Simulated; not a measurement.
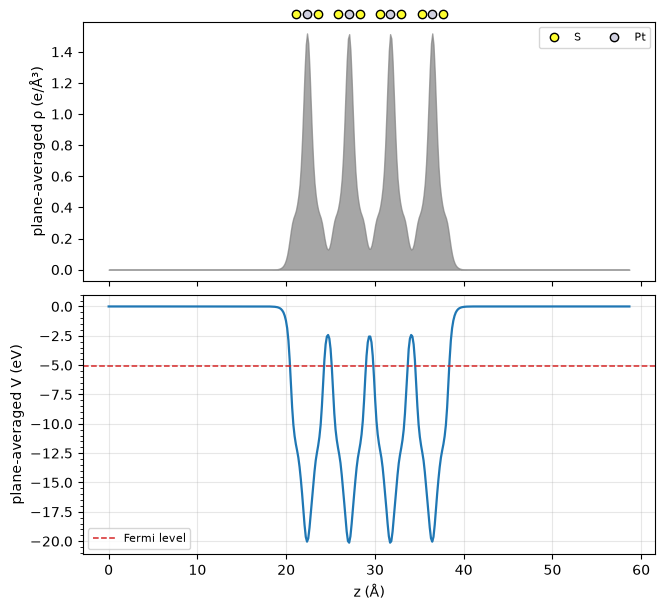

The picture shows: PtS2 (slab). Plane average of the electrostatic potential energy of an electron and of the valence charge density (pseudo) across the slab. Circles mark the heights of the atoms.

All numbers below come from DFT PBE+D3(BJ), scalar-relativistic, plane waves, PAW.

In a PAW calculation such maps are meaningful between the atoms, not at the nuclei.

Input

```
crystal:
  lattice:
    - [3.5716127213, 0.0, 0.0]
    - [-1.7858063606, 3.0931073491, 0.0]
    - [0.0, 0.0, 58.808916621]
  atoms:
    - { symbol: S, position: [0.6666666667, 0.3333333333, 0.3590827309] }
    - { symbol: Pt, position: [0.0, 0.0, 0.3800907917] }
    - { symbol: S, position: [0.3333333333, 0.6666666667, 0.4005492503] }
    - { symbol: S, position: [0.6666666667, 0.3333333333, 0.4394697351] }
    - { symbol: Pt, position: [0.0, 0.0, 0.46010066] }
    - { symbol: S, position: [0.3333333333, 0.6666666667, 0.4807170292] }
    - { symbol: S, position: [0.6666666667, 0.3333333333, 0.5192829708] }
    - { symbol: Pt, position: [0.0, 0.0, 0.53989934] }
    - { symbol: S, position: [0.3333333333, 0.6666666667, 0.5605302649] }
    - { symbol: S, position: [0.6666666667, 0.3333333333, 0.5994507497] }
    - { symbol: Pt, position: [0.0, 0.0, 0.6199092083] }
    - { symbol: S, position: [0.3333333333, 0.6666666667, 0.6409172691] }
  periodic: [true, true, false]
basis:
  ecutwfc: 420
kpoints:
  mp_grid: { grid: [12, 12, 1] }
  band_path:
    path:
      - [0.0, 0.0, 0.0]
      - [0.05, 0.0, 0.0]
      - [0.1, 0.0, 0.0]
      - [0.15, 0.0, 0.0]
      - [0.2, 0.0, 0.0]
      - [0.25, 0.0, 0.0]
      - [0.3, 0.0, 0.0]
      - [0.35, 0.0, 0.0]
      - [0.4, 0.0, 0.0]
      - [0.45, 0.0, 0.0]
      - [0.5, 0.0, 0.0]
      - [0.4833333333, 0.0333333333, 0.0]
      - [0.4666666667, 0.0666666667, 0.0]
      - [0.45, 0.1, 0.0]
      - [0.4333333333, 0.1333333333, 0.0]
      - [0.4166666667, 0.1666666667, 0.0]
      - [0.4, 0.2, 0.0]
      - [0.3833333333, 0.2333333333, 0.0]
      - [0.3666666667, 0.2666666667, 0.0]
      - [0.35, 0.3, 0.0]
      - [0.3333333333, 0.3333333333, 0.0]
      - [0.3, 0.3, 0.0]
      - [0.2666666667, 0.2666666667, 0.0]
      - [0.2333333333, 0.2333333333, 0.0]
      - [0.2, 0.2, 0.0]
      - [0.1666666667, 0.1666666667, 0.0]
      - [0.1333333333, 0.1333333333, 0.0]
      - [0.1, 0.1, 0.0]
      - [0.0666666667, 0.0666666667, 0.0]
      - [0.0333333333, 0.0333333333, 0.0]
      - [-0.020833, 0.010417, 0.0]
      - [0.0, 0.289063, 0.0]
    npoints: 1
hamiltonian:
  xc: pbe
  dispersion: d3bj
scf:
  occupations: { method: gaussian, width: 0.02 }
  n_extra_bands: 6
output:
  forces: true
  stress: true
  eigenvalues: true
  write_density: true
  write_potential: true
  elf: true
  volumetric_format: npy
```

Launched as:

```sh
dft run input.yaml --threads 4 --pin off --max-ram 10240MiB --backend cpu --events-out ev --progress --plain --runs-dir out
```

### How far above the Fermi level of the calculation is the vacuum level?

5.0 eV. The slab has a gap, so where the Fermi level lies in it, or at its edge, is a convention, and this isn't a work function in the metallic sense.

### What are the slab's thickness and the vacuum gap?

The outermost nuclei are 16.6 Å apart, in 12 atomic planes; the rest of the cell's height, 42.2 Å, is vacuum.

The run behind this (12 atoms in its input) took 42 s (wall time) on 4 threads of Intel Xeon at 2.7 GHz, with a peak memory of 1.8 GiB. The host was shared with other jobs. The program was a development build.
